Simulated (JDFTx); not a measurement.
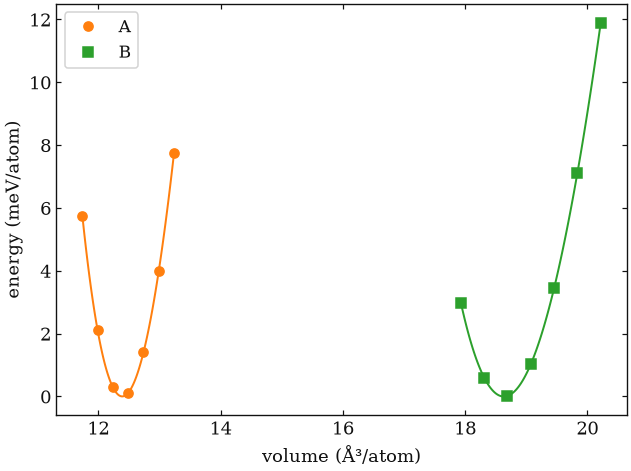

The figure compares two calculations of the energy against volume, each curve from its own zero. The first is for KF, space group Fm-3m (No. 225).

The cell holds 2 atoms.

Method: plane-wave DFT, no spin polarisation; energies at scaled volumes of the given cell, shape and fractions fixed, counted from the fit's minimum, third-order Birch-Murnaghan fit (JDFTx 1.7.0 (patched build)). Level: PBEsol.

- k mesh: 9×9×9
- occupations: Fermi–Dirac
- smearing width: 0.05 eV
- potentials: PseudoDojo SR PBEsol 0.4.1 standard
- wave cutoff: 1143 eV
- density cutoff: 9143 eV

In the second, K is replaced by Na on all its sites, which gives NaF in the same structure. The second calculation uses wave cutoff 1197.301 eV and k mesh 10×10×10.

> Which of A and B is the second calculation, and what did the change do?

A. The equilibrium volume falls from 18.63 to 12.39 Å³/atom (−33 %) and the bulk modulus rises from 33.3 to 48.5 GPa (+46 %).

V0 and the bulk modulus come from third-order Birch–Murnaghan fits.
